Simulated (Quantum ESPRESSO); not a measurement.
**Single-point calculation of Ge**

The run: single-point calculation of Ge (P1, 4 atoms in the cell). Method and program: Kohn-Sham DFT of a periodic cell, PBE, SSSP 1.3 efficiency PBE, no spin polarisation (Quantum ESPRESSO 7.5).

The structure derives from a Materials Project entry.

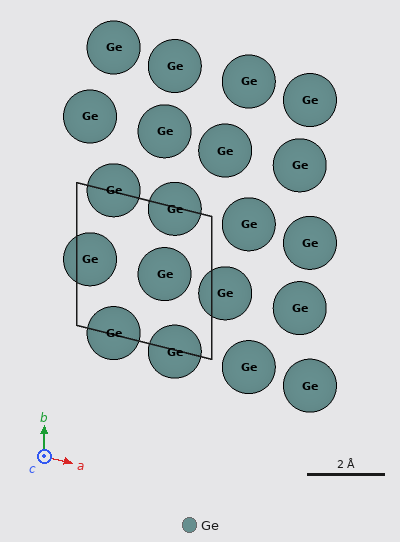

*The structure as given in the input (spheres-only view of the cell of the calculation, repeated 2 × 2 × 1, along the c axis).*

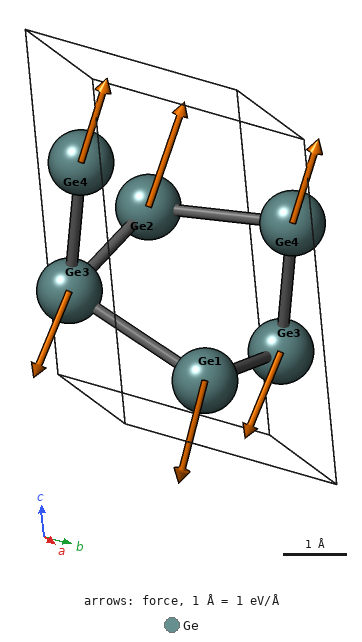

*Forces on the atoms as orange arrows (ball-and-stick view of the cell of the calculation, seen slightly off an axis; atoms are numbered from 1 in the order of the input).*

The largest act on Ge2 (1.79 eV/Å); Ge1 (1.76 eV/Å); Ge3 (1.51 eV/Å); Ge4 (1.46 eV/Å). The geometry is not a stationary point of this energy.

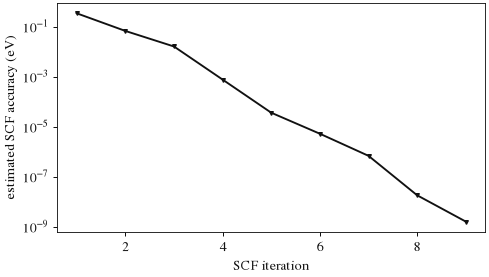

*Convergence of the self-consistent field: estimated SCF accuracy against the iteration.*

The field takes 9 iterations in all.

The input and output of the run follow.

## Input file
```
&CONTROL
  calculation = 'scf'
  prefix = 'pwscf'
  outdir = './tmp'
  pseudo_dir = './pseudo'
  tprnfor = .true.
  tstress = .true.
  disk_io = 'nowf'
/
&SYSTEM
  ibrav = 0
  nat = 4
  ntyp = 1
  ecutwfc = 55
  ecutrho = 440
  nbnd = 38
  occupations = 'smearing'
  smearing = 'fd'
  degauss = 0.00367493
/
&ELECTRONS
  conv_thr = 8d-10
  electron_maxstep = 120
  mixing_beta = 0.5
/
ATOMIC_SPECIES
Ge    72.6300 ge_pbe_v1.4.uspp.F.UPF
CELL_PARAMETERS angstrom
   2.5744897200   -2.5744897200   -1.3974126400
  -2.5744897200   -2.5744897200    1.3974126400
  -2.5744897200    2.5744897200   -4.1922379300
ATOMIC_POSITIONS crystal
Ge     0.6506344100    0.5138643500    0.1654595800
Ge     0.0993655900    0.4861356500    0.5845404200
Ge     0.2737335600    0.0110087300    0.2835356200
Ge     0.7262664400    0.9889912700    0.7164643800
K_POINTS automatic
8 7 6 0 0 0
```

Run as:
```bash
OMP_NUM_THREADS=1 pw.x -in pw.in > pw.out
```

## The program's output
```
This program is part of the open-source Quantum ESPRESSO suite
     for quantum simulation of materials; please cite
         "P. Giannozzi et al., J. Phys.:Condens. Matter 21 395502 (2009);
         "P. Giannozzi et al., J. Phys.:Condens. Matter 29 465901 (2017);
         "P. Giannozzi et al., J. Chem. Phys. 152 154105 (2020);
          URL
     in publications or presentations arising from this work. More details at

     G-vector sticks info
     --------------------
     sticks:   dense  smooth     PW     G-vecs:    dense   smooth      PW
     Sum        1889     941    287                77931    27533    4579

     Using Slab Decomposition

     bravais-lattice index     =            0
     lattice parameter (alat)  =       7.3696  a.u.
     unit-cell volume          =     500.0271 (a.u.)^3
     number of atoms/cell      =            4
     number of atomic types    =            1
     number of electrons       =        56.00
     number of Kohn-Sham states=           38
     kinetic-energy cutoff     =      55.0000  Ry
     charge density cutoff     =     440.0000  Ry
     scf convergence threshold =      8.0E-10
     mixing beta               =       0.5000
     number of iterations used =            8  plain     mixing
     Exchange-correlation=  SLA  PW   PBX  PBC
                           (   1   4   3   4   0   0   0)

     celldm(1)=   7.369631  celldm(2)=   0.000000  celldm(3)=   0.000000
     celldm(4)=   0.000000  celldm(5)=   0.000000  celldm(6)=   0.000000

     crystal axes: (cart. coord. in units of alat)
               a(1) = (   0.660153  -0.660153  -0.358326 )
               a(2) = (  -0.660153  -0.660153   0.358326 )
               a(3) = (  -0.660153   0.660153  -1.074977 )

     reciprocal axes: (cart. coord. in units 2 pi/alat)
               b(1) = (  0.378700 -0.757401 -0.697690 )
               b(2) = ( -0.757401 -0.757401  0.000000 )
               b(3) = ( -0.378700 -0.000000 -0.697690 )

     PseudoPot. # 1 for Ge read from file:
     ge_pbe_v1.4.uspp.F.UPF
     Pseudo is Ultrasoft + core correction, Zval = 14.0
     Generated by new atomic code, or converted to UPF format
     Using radial grid of  873 points,  6 beta functions with:
                l(1) =   0
                l(2) =   0
                l(3) =   1
                l(4) =   1
                l(5) =   2
                l(6) =   2
     Q(r) pseudized with  8 coefficients,  rinner =    1.400   1.400   1.400
                                                       1.400   1.400

     atomic species   valence    mass     pseudopotential
     Ge               14.00    72.63000     Ge( 1.00)

     No symmetry found

   Cartesian axes

     site n.     atom                  positions (alat units)
         1        Ge     tau(   1) = (  -0.0189395  -0.6595183  -0.2268734  )
         2        Ge     tau(   2) = (  -0.6412131  -0.0006343  -0.4897777  )
         3        Ge     tau(   3) = (  -0.0137383  -0.0007966  -0.3989352  )
         4        Ge     tau(   4) = (  -0.6464143  -0.6593560  -0.6760415  )

     number of k points=   336  Fermi-Dirac smearing, width (Ry)=  0.0037

     Number of k-points >= 100: set verbosity='high' to print them.

     Dense  grid:    77931 G-vectors     FFT dimensions: (  50,  50,  72)

     Smooth grid:    27533 G-vectors     FFT dimensions: (  36,  36,  50)

     Check: negative core charge=   -0.000001

     Initial potential from superposition of free atoms

     starting charge      55.9965, renormalised to      56.0000
     Starting wfcs are   36 randomized atomic wfcs +    2 random wfcs

     Self-consistent Calculation

     iteration #  1     ecut=    55.00 Ry     beta= 0.50
     Davidson diagonalization with overlap
     ethr =  1.00E-02,  avg # of iterations =  4.3

     Threshold (ethr) on eigenvalues was too large:
     Diagonalizing with lowered threshold

     Davidson diagonalization with overlap
     ethr =  4.35E-05,  avg # of iterations =  4.9

     total energy              =    -854.49314629 Ry
     estimated scf accuracy    <       0.02521245 Ry

     iteration #  2     ecut=    55.00 Ry     beta= 0.50
     Davidson diagonalization with overlap
     ethr =  4.50E-05,  avg # of iterations =  2.0

     total energy              =    -854.49647207 Ry
     estimated scf accuracy    <       0.00489053 Ry

     iteration #  3     ecut=    55.00 Ry     beta= 0.50
     Davidson diagonalization with overlap
     ethr =  8.73E-06,  avg # of iterations =  2.0

     total energy              =    -854.49710656 Ry
     estimated scf accuracy    <       0.00117005 Ry

     iteration #  4     ecut=    55.00 Ry     beta= 0.50
     Davidson diagonalization with overlap
     ethr =  2.09E-06,  avg # of iterations =  2.1

     total energy              =    -854.49718791 Ry
     estimated scf accuracy    <       0.00005587 Ry

     iteration #  5     ecut=    55.00 Ry     beta= 0.50
     Davidson diagonalization with overlap
     ethr =  9.98E-08,  avg # of iterations =  1.5

     total energy              =    -854.49719179 Ry
     estimated scf accuracy    <       0.00000266 Ry

     iteration #  6     ecut=    55.00 Ry     beta= 0.50
     Davidson diagonalization with overlap
     ethr =  4.75E-09,  avg # of iterations =  2.0

     total energy              =    -854.49719241 Ry
     estimated scf accuracy    <       0.00000038 Ry

     iteration #  7     ecut=    55.00 Ry     beta= 0.50
     Davidson diagonalization with overlap
     ethr =  6.75E-10,  avg # of iterations =  2.0

     total energy              =    -854.49719249 Ry
     estimated scf accuracy    <       0.00000005 Ry

     iteration #  8     ecut=    55.00 Ry     beta= 0.50
     Davidson diagonalization with overlap
     ethr =  9.81E-11,  avg # of iterations =  2.0

     total energy              =    -854.49719250 Ry
     estimated scf accuracy    <          1.3E-09 Ry

     iteration #  9     ecut=    55.00 Ry     beta= 0.50
     Davidson diagonalization with overlap
     ethr =  2.27E-12,  avg # of iterations =  3.2

     End of self-consistent calculation

     Number of k-points >= 100: set verbosity='high' to print the bands.

     the Fermi energy is    10.9357 ev

!    total energy              =    -854.49719250 Ry
     estimated scf accuracy    <          1.2E-10 Ry
     smearing contrib. (-TS)   =      -0.00103763 Ry
     internal energy E=F+TS    =    -854.49615487 Ry

     The total energy is F=E-TS. E is the sum of the following terms:
     one-electron contribution =    -476.70924447 Ry
     hartree contribution      =     295.78450997 Ry
     xc contribution           =    -233.30417421 Ry
     ewald contribution        =    -440.26724616 Ry

     convergence has been achieved in   9 iterations

     Forces acting on atoms (cartesian axes, Ry/au):

     atom    1 type  1   force =     0.02148752   -0.00075603    0.06511154
     atom    2 type  1   force =    -0.03443264    0.00069961   -0.06045021
     atom    3 type  1   force =     0.03423478    0.00079852    0.04787295
     atom    4 type  1   force =    -0.02128966   -0.00074210   -0.05253428

     Total force =     0.127359     Total SCF correction =     0.000022

     Computing stress (Cartesian axis) and pressure

          total   stress  (Ry/bohr**3)                   (kbar)     P=       77.03
   0.00030042  -0.00000007   0.00001004           44.19       -0.01        1.48
  -0.00000007   0.00032466   0.00000021           -0.01       47.76        0.03
   0.00001004   0.00000021   0.00094574            1.48        0.03      139.12

=------------------------------------------------------------------------------=
   JOB DONE.
=------------------------------------------------------------------------------=
```

## Results in brief

```csv
quantity,value
outcome,converged
space group (tolerance 0.01 Å),P1 (1)
electrons treated,56
free energy,−11626.0266 eV
Fermi energy,10.936 eV
gap on the k-point mesh,none (metallic)
pressure,7.70 GPa
largest force (length of the vector),1.789 eV/Å
hardware,"1 thread of Intel Xeon @ 2.50GHz (Skylake/Cascade Lake), 16 GiB of memory available, shared host"
wall time,12 min
peak memory,0.97 GiB
```
